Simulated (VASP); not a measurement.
## A series of single points on Ho

System: Ho (P6₃/mmc, 2 atoms in the cell).
Method: Kohn-Sham DFT of a periodic cell, PBE, VASP PAW PBE potentials, recommended, spin-polarised (VASP 6.6.1).

The 6 runs differ only in the geometry, by an even scaling of the cell at fixed fractional positions. The structure derives from an entry of the Crystallography Open Database.

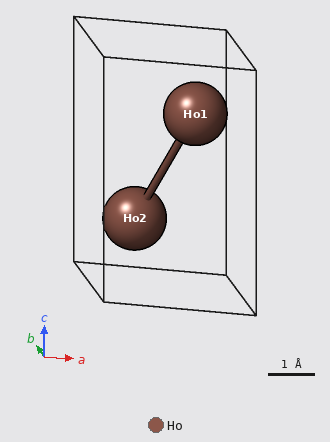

Figure 1. The structure of run 4 (ball-and-stick view of the cell of the calculation, seen slightly off an axis; atoms are numbered from 1 in the order of the input).

**INCAR of run 4**
```
SYSTEM = Ho
  PREC = Accurate
  ENCUT = 520
  EDIFF = 1E-7
  ISMEAR = -1
  SIGMA = 0.05
  LREAL = .False.
  LASPH = .True.
  NELM = 120
  ALGO = Normal
  ISIF = 2
  LWAVE = .False.
  LCHARG = .False.
  ISPIN = 2
  MAGMOM = 4 4
  LORBIT = 11
  LMAXMIX = 6
  GGA = PE
  NBANDS = 32
```

**KPOINTS of run 4**
```
regular mesh
0
Gamma
  9 9 5
  0 0 0
```

**POSCAR of run 4**
```
Ho
1.0
    3.5773000000      0.0000000000      0.0000000000
   -1.7886500000      3.0980326770      0.0000000000
    0.0000000000      0.0000000000      5.6158000000
Ho
2
Direct
    0.6666666667      0.3333333333      0.7500000000
    0.3333333333      0.6666666667      0.2500000000
```

Command:
```bash
cat potpaw_PBE.64/Ho/POTCAR > POTCAR
mpirun -np 1 vasp_std > vasp.out
```

Lattice vectors (Å) and fractional positions of run 4:
```
   3.577300    0.000000    0.000000
  -1.788650    3.098033    0.000000
   0.000000    0.000000    5.615800
Ho  0.666667  0.333333  0.750000
Ho  0.333333  0.666667  0.250000
```

Run 5 has the same physical settings and fractional positions; its lattice vectors (Å) are:
```
   3.600991    0.000000    0.000000
  -1.800496    3.118550    0.000000
   0.000000    0.000000    5.652992
```

**Results, with one run withheld**

| run | volume per atom (Å³) | free energy per atom, from the lowest run given (meV) | pressure (GPa) |
| --- | --- | --- | --- |
| 1 | 29.252 | 63.93 | 5.00 |
| 2 | 29.874 | 45.65 | 4.24 |
| 3 | 30.496 | 30.36 | 3.46 |
| 4 | 31.119 | 17.82 | 2.76 |
| 5 | 31.741 | ? | ? |
| 6 | 32.364 | 0.00 | 1.63 |

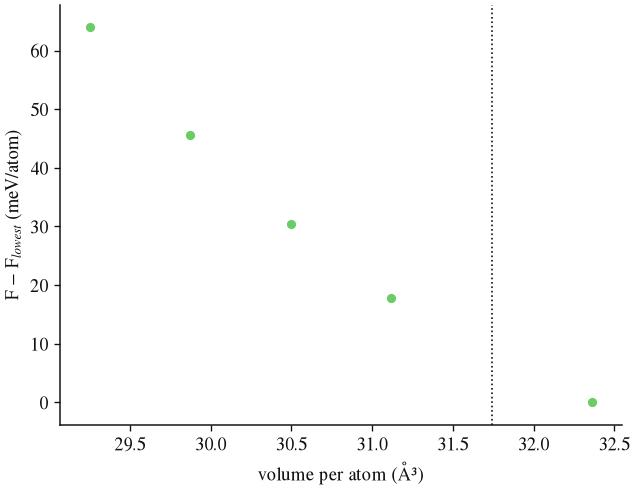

Figure 2. Free energy per atom of the runs given; the dotted line marks run 5.

What should run 5 give?

A cubic polynomial in V^(−2/3) (the Birch–Murnaghan form), fitted to the 5 runs given, misses them by at most 0.01 meV per atom. With x = V^(−2/3) − 0.10224 Å⁻², it reads F = 28.321 + 9707.7 x + 5.8386e+05 x² + 1.2232e+05 x³ (meV per atom). At run 5 it gives 7.78 meV per atom, and the run itself gives 7.77. The slope of the fit gives a pressure −dF/dV of 2.28 GPa there, and the run prints 2.20 GPa. The two needn't agree exactly: the fit is approximate, and the printed stress carries an error of its own. The fit has no minimum inside this range.

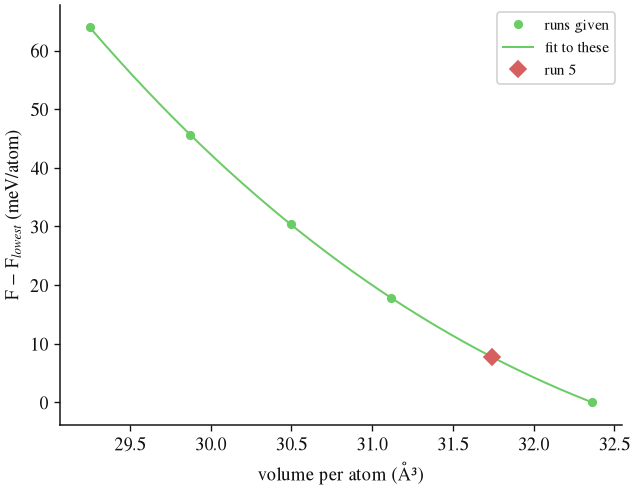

Figure 3. The fit and the withheld run.

**OSZICAR and lines of OUTCAR (run 5)**
```
N       E                     dE             d eps       ncg     rms          rms(c)
DAV:   1     0.265355643816E+03    0.26536E+03   -0.13971E+04  6696   0.675E+03
DAV:   2     0.401396718607E+02   -0.22522E+03   -0.20754E+03  6680   0.545E+02
DAV:   3    -0.306530209609E+01   -0.43205E+02   -0.41033E+02  7328   0.154E+02
DAV:   4    -0.998343780529E+01   -0.69181E+01   -0.67674E+01  8848   0.523E+01
DAV:   5    -0.110990933668E+02   -0.11157E+01   -0.10894E+01  8848   0.193E+01    0.490E+01
DAV:   6    -0.275547949880E+02   -0.16456E+02   -0.59904E+01  5960   0.203E+02    0.145E+02
DAV:   7    -0.150715957022E+02    0.12483E+02   -0.12326E+01  6624   0.427E+01    0.854E+01
[...]
DAV:  27    -0.130122434444E+02   -0.48316E-04   -0.23865E-04  9064   0.137E-01    0.947E-01
DAV:  28    -0.130122448308E+02   -0.13864E-05   -0.30853E-05  8864   0.303E-02    0.884E-01
DAV:  29    -0.130122124202E+02    0.32411E-04   -0.33971E-05  7520   0.190E-01    0.446E-01
DAV:  30    -0.130122180705E+02   -0.56503E-05   -0.13883E-05  7888   0.687E-02    0.210E-01
DAV:  31    -0.130122185953E+02   -0.52485E-06   -0.48634E-06  7904   0.352E-02    0.546E-02
DAV:  32    -0.130122183240E+02    0.27130E-06   -0.20696E-06  7648   0.345E-02    0.380E-02
DAV:  33    -0.130122184598E+02   -0.13571E-06   -0.14221E-06  7160   0.275E-02    0.521E-02
DAV:  34    -0.130122180361E+02    0.42365E-06   -0.71987E-07  5768   0.179E-02    0.141E-02
DAV:  35    -0.130122181276E+02   -0.91481E-07   -0.15684E-07  4216   0.865E-03
   1 F= -.13012218E+02 E0= -.12966747E+02  d E =-.909428E-01  mag=     7.2712
[... from OUTCAR:]
  free energy    TOTEN  =       -13.01221813 eV
  energy without entropy =      -12.92127531  energy(sigma->0) =      -12.96674672
 E-fermi :   2.5172     XC(G=0): -10.0542     alpha+bet : -8.9002
  free  energy   TOTEN  =       -13.0122181276 eV
  energy  without entropy=      -12.9212753131  energy(sigma->0) =      -12.96674672
```

Wall time of the runs with 2 atoms in the input: PBE single point, 6.9 min; PBE equation of state (5 runs), 5.2 to 9.8 min each. They ran on one MPI rank of Intel Xeon Platinum 8488C (Sapphire Rapids). This isn't a like-for-like benchmark. The hosts were shared with other jobs, which can slow a run.
